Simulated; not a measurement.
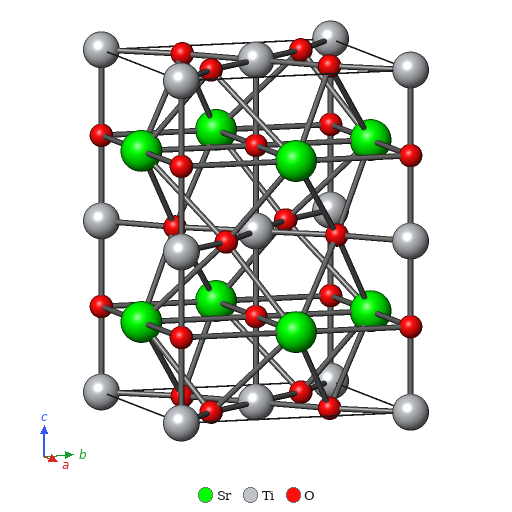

System: SrTiO₃, space group I4/mcm (No. 140). The picture shows the conventional cell.

The given structure:
```yaml
crystal:
  lattice:
    - [-2.74368, 2.74368, 3.90432]
    - [2.74368, -2.74368, 3.90432]
    - [2.74368, 2.74368, -3.90432]
  atoms:
    - { symbol: Sr, position: [0.75000, 0.25000, 0.50000] }
    - { symbol: Sr, position: [0.25000, 0.75000, 0.50000] }
    - { symbol: Ti, position: [0.00000, 0.00000, 0.00000] }
    - { symbol: Ti, position: [0.50000, 0.50000, 0.00000] }
    - { symbol: O, position: [0.77460, 0.27460, 0.04920] }
    - { symbol: O, position: [0.27460, 0.22540, 0.50000] }
    - { symbol: O, position: [0.72540, 0.77460, 0.50000] }
    - { symbol: O, position: [0.22540, 0.72540, 0.95080] }
    - { symbol: O, position: [0.75000, 0.75000, 0.00000] }
    - { symbol: O, position: [0.25000, 0.25000, 0.00000] }
```

How it was computed, with an electronic-structure code: perturbation theory at the zone centre of a relaxed insulator, optical modes (intensities summed over a level), dielectric tensors and Born charges, a negative frequency is imaginary, spin-unpolarised plane waves. Level: PBEsol.

- periodic directions: 3
- potentials: PAW
- wave cutoff: 420 eV
- k mesh: 6×6×6

Describe the result: the infrared spectrum of the zone-centre phonons.

Three modes are imaginary, the softest at 67.8i cm⁻¹, so the structure is dynamically unstable. The strongest infrared line is at 522.8 cm⁻¹, followed by 526.7 (48 % of it).

```
frequency (cm⁻¹)  degeneracy  infrared ((debye/Å)²/amu)
           -67.8           2                        289
           -63.1           1                        149
            34.5           2                          0
           124.6           1                          0
           136.5           2                          0
           141.3           1                          0
           159.2           2                       2.76
           166.8           1                      0.006
           244.7           2                      0.078
           255.2           1                          0
           424.0           1                          0
           427.0           2                       1.77
           429.1           1                          0
           430.6           2                          0
           463.7           1                          0
           472.4           1                          0
           522.8           2                       52.6
           526.7           1                       25.3
           820.4           1                          0
```

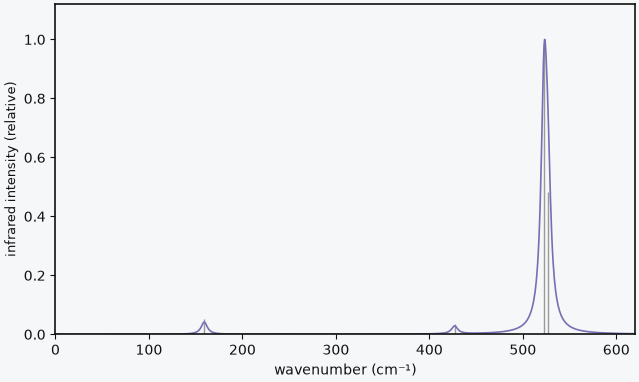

Lines are broadened by Lorentzians of 8 cm⁻¹ full width; the spectrum is scaled to its strongest line. These are zero-field (TO) frequencies; inactive modes don't show. Modes with imaginary frequency are left out of the spectrum.

Time and hardware: the PBEsol phonon run behind this took 6.1 min of wall time on 4 threads of Arm Neoverse V1, with a peak memory of 2.8 GiB. Command: `dft run input.yaml --threads 4 --pin off --max-ram 6451MiB --backend cpu --events-out ev --progress --plain --runs-dir out`. The host was shared, and the program was a development build.
